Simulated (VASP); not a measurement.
CdS

Input file:

```
from ase.calculators.vasp import Vasp
from ase.dft.bandgap import bandgap
from ase.io import read

atoms = read('CdS.cif', primitive_cell=True, subtrans_included=False)
calc = Vasp(
    directory='calc',
    xc='pbesol',
    pp='PBE',
    setups='materialsproject',
    prec='Accurate',
    encut=520,
    ediff=1e-06,
    ismear=0,
    sigma=0.1,
    lreal=False,
    lasph=True,
    nelm=60,
    algo='Normal',
    isif=2,
    lwave=False,
    lcharg=True,
    lelf=True,
    lvhar=True,
    kpts=[8, 8, 8],
    gamma=True,
    nbands=16,
)
atoms.calc = calc

print('energy (eV):', atoms.get_potential_energy())
print('free energy (eV):', atoms.get_potential_energy(force_consistent=True))
print('forces (eV/A):')
print(atoms.get_forces())
print('stress (eV/A^3, Voigt):', atoms.get_stress())
print('Fermi level (eV):', calc.get_fermi_level())
gap, top, bottom = bandgap(calc)
print('band gap (eV):', gap, 'from (spin, k, band)', top, 'to', bottom)
```

Launched as:

```sh
python run.py
```

Below, planes, directions and counts refer to the conventional cell (a = 5.51 Å, b = 5.51 Å, c = 5.51 Å, α = 90.00°, β = 90.00°, γ = 90.00°).

Space group Fm-3m; a cell that goes back to a database of computed crystals (as listed there, or changed since), not necessarily the ambient phase; computed pressure about −4 GPa in this cell.

These are results of Kohn-Sham DFT of a periodic cell, PBEsol, VASP PAW PBE potentials, materialsproject in VASP 6.6.1, not measurements.

Question: What will maps of the valence pseudo-density and electron localisation function show?

Answer: Cd–S (2.75 Å): ρ is about 0.27 e/Å³ halfway; the ELF peaks at about 0.85 in the valence shell of S, 0.8 Å from its nucleus, and drops to about 0.15 between the two atoms.

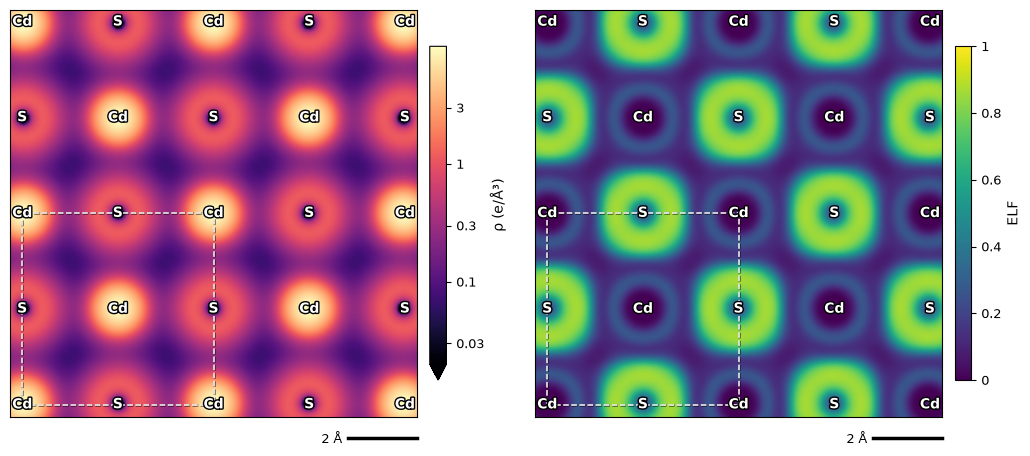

Computed valence pseudo-density and electron localisation function on the (100) plane of the conventional cell, in this order. 

In a PAW calculation such maps are meaningful between the atoms, not at the nuclei.

Time and hardware: the PBEsol single point behind this (2 atoms in its input) took 14 s of wall time on one MPI rank of AMD EPYC 9R45 (Zen 5). The host was shared, so the time is rough.
